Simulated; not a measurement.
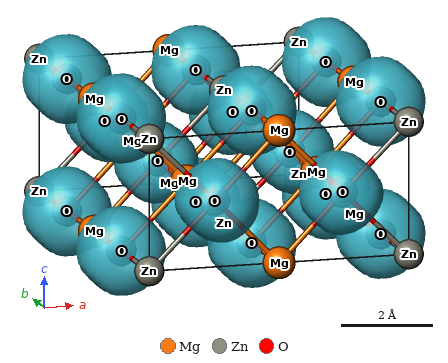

Mg3ZnO4. Isosurface of the ELF at 0.65 (cyan), seen slightly off an axis. Only the valence region is drawn (cores and ρ < 0.01 e/Å³ removed). Sticks mark near contacts.

Space group Cmmm; a cell that goes back to a database of computed crystals (as listed there, or changed since), not necessarily the ambient phase; started from the database structure prototype, which need not be the ambient phase.

Computed with DFT, r2SCAN, plane waves, PAW.

Core electrons are frozen (PAW), and the valence fields are smoothed inside the atomic spheres.

Input

```
crystal:
  lattice:
    - [3.0197396084, -4.2724936178, 0.0]
    - [3.0197396084, 4.2724936178, 0.0]
    - [0.0, 0.0, 3.0252126953]
  atoms:
    - { symbol: Mg, position: [0.5, 0.5, 0.0] }
    - { symbol: Mg, position: [0.0, 0.5, 0.5] }
    - { symbol: Mg, position: [0.5, 0.0, 0.5] }
    - { symbol: Zn, position: [0.0, 0.0, 0.0] }
    - { symbol: O, position: [0.2529805296, 0.7470194704, 0.0] }
    - { symbol: O, position: [0.7445561909, 0.7445561909, 0.5] }
    - { symbol: O, position: [0.2554438091, 0.2554438091, 0.5] }
    - { symbol: O, position: [0.7470194704, 0.2529805296, 0.0] }
kpoints:
  mp_grid: { grid: [6, 6, 8] }
hamiltonian:
  xc: r2scan
scf:
  occupations: { method: fermi_dirac, width: 0.02 }
relax:
  f_tol: 0.005
  cell: {}
output:
  write_density: true
  write_potential: true
  elf: true
  volumetric_format: npy
```

Launched as:

```sh
dft run input.yaml --threads 4 --pin off --max-ram 6451MiB --backend cpu --events-out ev --progress --plain --runs-dir out
```

Below, planes, directions and counts refer to the conventional cell (a = 5.97 Å, b = 8.44 Å, c = 2.99 Å, α = 90.00°, β = 90.00°, γ = 90.00°).

The fields are those of the run's last geometry, not of the input's.

**What do the ELF domains correspond to?**

The ELF exceeds this value in eight regions wrapped around O (the valence shell of each), counted in one cell of 16 atoms. Any copies at cell faces, edges or corners count once. Profiles from the grid: Mg–O (2.09 Å): the ELF peaks at about 0.80 in the valence shell of O, 0.6 Å from its nucleus, and is about 0.35 at the midpoint; an ionic contact with no shared pair. Zn–O (2.13 Å): the ELF peaks at about 0.80 in the valence shell of O, 0.6 Å from its nucleus, and is about 0.15 at the midpoint; no localised pair shows between them.

Run time: the r2SCAN relaxation behind this (8 atoms in its input) needed 60 s of wall time on 4 threads of Intel Xeon at 2.5 GHz (Skylake/Cascade Lake), with a peak memory of 0.78 GiB. The host was shared, and the program was a development build.
